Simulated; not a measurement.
## A series of single points on NbP

System: NbP (4 atoms in the cell).
Method: Kohn-Sham DFT of a periodic cell, LDA, built-in PAW, no spin polarisation.

The 6 runs differ only in the geometry, by an even scaling of the cell at fixed fractional positions. The structure derives from a Materials Project entry.

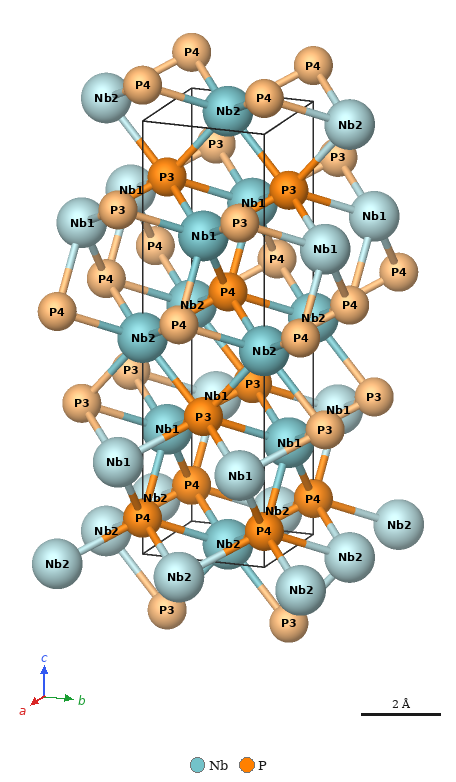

Figure 1. The structure of run 4 (ball-and-stick view of the cell 2 times as large as that of the calculation, set on its symmetry axes, seen slightly off an axis; neighbours outside the cell are drawn fainter; atoms are numbered from 1 in the order of the input).

## Input of run 4
```yaml
crystal:
  lattice:
    - [-1.6749232544, 1.6749232544, 5.7401081759]
    - [1.6749232544, -1.6749232544, 5.7401081759]
    - [1.6749232544, 1.6749232544, -5.7401081759]
  atoms:
    - { symbol: Nb, position: [0.2498808, 0.7498808, 0.5] }
    - { symbol: Nb, position: [0.4998808, 0.4998808, 0.0] }
    - { symbol: P, position: [0.83274777, 0.33274777, 0.5] }
    - { symbol: P, position: [0.08274777, 0.08274777, 0.0] }
hamiltonian:
  xc: lda
  pseudopotentials: { kind: paw }
kpoints:
  mp_grid: { grid: [11, 11, 11] }
scf:
  occupations: { method: fermi_dirac, width: 0.05 }
output:
  forces: true
  stress: true
  eigenvalues: true
```

Command:
```bash
dft run input.yaml --threads 2 --pin off --max-ram 5632MiB --backend cpu --events-out ev --progress --plain --runs-dir out
```

Run 3 differs from it as follows:
```diff
-    - [-1.6749232544, 1.6749232544, 5.7401081759]
-    - [1.6749232544, -1.6749232544, 5.7401081759]
-    - [1.6749232544, 1.6749232544, -5.7401081759]
+    - [-1.66368182, 1.66368182, 5.7015827992]
+    - [1.66368182, -1.66368182, 5.7015827992]
+    - [1.66368182, 1.66368182, -5.7015827992]
```

## Results, with one run withheld

| run | volume per atom (Å³) | free energy per atom, from the lowest run given (meV) | pressure (GPa) |
| --- | --- | --- | --- |
| 1 | 15.137 | 1.07 | 2.83 |
| 2 | 15.459 | 0.00 | −1.68 |
| 3 | 15.781 | ? | ? |
| 4 | 16.103 | 22.75 | −9.35 |
| 5 | 16.747 | 73.14 | −15.49 |
| 6 | 17.069 | 106.92 | −18.07 |

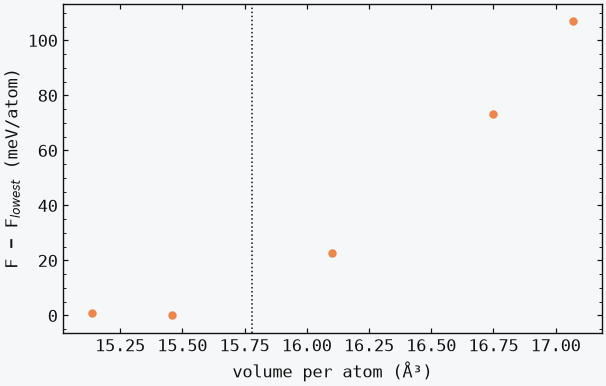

Figure 2. Free energy per atom of the runs given; the dotted line marks run 3.

Estimate the energy of run 3 from the others.

A cubic polynomial in V^(−2/3) (the Birch–Murnaghan form), fitted to the 5 runs given, misses them by under 0.01 meV per atom. With x = V^(−2/3) − 0.15700 Å⁻², it reads F = 21.144 − 8678.2 x + 8.5911e+05 x² + 8.7167e+05 x³ (meV per atom). At run 3 it gives 7.53 meV per atom, and the run itself gives 7.53. The slope of the fit gives a pressure −dF/dV of −5.73 GPa there, and the run prints −5.73 GPa. The fit has its minimum at 15.335 Å³ per atom, where V d²F/dV² gives 213 GPa. Cell shape and fractional positions are held, so this is the stiffness under even scaling; the relaxed bulk modulus wasn't computed.

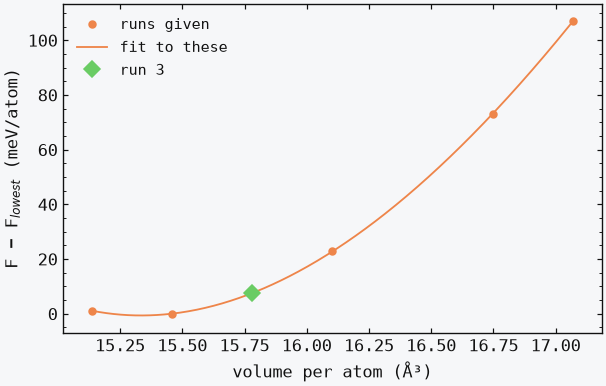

Figure 3. The fit and the withheld run.

## Output, shortened to warnings, some set-up lines, iterations and results (run 3)
```
Basis set: ecut = 420 eV, 1215 PW (Γ), FFT grids on a1+a3, a2+a3, a3
Symmetry: 8 space group operations
k-points: 126 of 1331 (time reversal used)
Initial density: superposition of atomic densities (neutral atoms: chi_scale 0, normalization atom), corrected by the library's trained network
[...]
SCF iter   1: F=—  HF=-10341.556406 eV  |F-HF|=—  |Δ(HF+E_count)|=         —  Δρ=9.91e-3  dr2=3.16e-2  ethr=1.77e-3  ⟨swp⟩=6.0  Hψ=13971  notcnv=0
SCF iter   2: F=—  HF=-10341.551193 eV  |F-HF|=—  |Δ(HF+E_count)|=   5.21e-3  Δρ=5.46e-3  dr2=9.19e-3  ethr=8.77e-5  ⟨swp⟩=1.2  Hψ=3815  notcnv=0
SCF iter   3: F=—  HF=-10341.549347 eV  |F-HF|=—  |Δ(HF+E_count)|=   1.85e-3  Δρ=6.87e-4  dr2=3.04e-4  ethr=2.55e-5  ⟨swp⟩=2.6  Hψ=4043  notcnv=0
SCF iter   4: F=—  HF=-10341.549264 eV  |F-HF|=—  |Δ(HF+E_count)|=   8.31e-5  Δρ=1.45e-4  dr2=1.44e-5  ethr=8.45e-7  ⟨swp⟩=2.3  Hψ=3863  notcnv=0
SCF iter   5: F=—  HF=-10341.549260 eV  |F-HF|=—  |Δ(HF+E_count)|=   3.65e-6  Δρ=2.58e-5  dr2=4.07e-7  ethr=4.00e-8  ⟨swp⟩=2.2  Hψ=3785  notcnv=0
SCF iter   6: F=-10341.549260 eV  HF=-10341.549260 eV  |F-HF|=1.86e-9  |Δ(HF+E_count)|=   1.67e-9  Δρ=4.26e-6  dr2=9.87e-9  ethr=2.78e-10  ⟨swp⟩=5.0  Hψ=11399  notcnv=0
SCF 1 converged in 6 iterations: F = -10341.549260 eV  dr2 = 9.87e-9
SCF converged after 6 iterations
Free energy (F): -10341.549260 eV
Harris-Foulkes:  -10341.549260 eV  (|F-HF|=1.86e-9)
Internal energy: -10341.543629 eV  (E = F + TS)
E sigma→0 (E₀):  -10341.546445 eV
Entropy (-TS):   -0.005631 eV (-1.408 meV/atom)
Fermi energy:    14.949606 eV
--- Per-component energies (eV) ---
  E_band       = -141.802647
  E_kinetic    = 937.142515
  E_local      = -1717.681058  (includes V_loc(G=0)·N_el)
  E_nonlocal   = 317.071185
  E_hartree    = 555.826390
  E_xc         = -475.332993
  E_vxc        = -552.380384  (∫ρ·V_xc dr)
  E_paw        = -7010.005274  (= ΣΔE_a)
  E_vpaw       = -237.608701  (= ΣTr[D̂ρ^β])
  E_aug_tail   = 0.000020  (compensation charges beyond the density's cutoff)
  E_ewald      = -2949.650505
  E_core_change = 1.086092  (= ΣΔE_core)
  E_smearing   = -0.005631  (= −TS)
  E_closure    = 0.000000  (closes the sum)
  Σ components = -10341.549260   (vs F -10341.549260, Δ=0.00e0)
--- Forces (eV/Å), atoms counted from 1 ---
  atom   1  Nb     0.00000000     0.00000000     0.02229893
  atom   2  Nb    -0.00000000     0.00000000     0.02229893
  atom   3  P      0.00000000    -0.00000000    -0.02229265
  atom   4  P     -0.00000000    -0.00000000    -0.02229265
  max |Σ_I F_I| component: 1.25e-5 eV/Å
--- Stress (GPa, compression-positive) ---
       -5.604006       0.000000      -0.000000
        0.000000      -5.604006      -0.000000
       -0.000000       0.000000      -5.981378
  P = ⅓ Tr σ = -5.7298 GPa (-57.298 kbar)
```

Cost: 6 timed runs behind this (LDA single point; inputs of 4 atoms) needed 19 to 33 s of wall time each (median 25 s), on 2 threads of Intel Xeon at 2.5 GHz (Skylake/Cascade Lake). The hosts were shared with other jobs. The program was a development build.
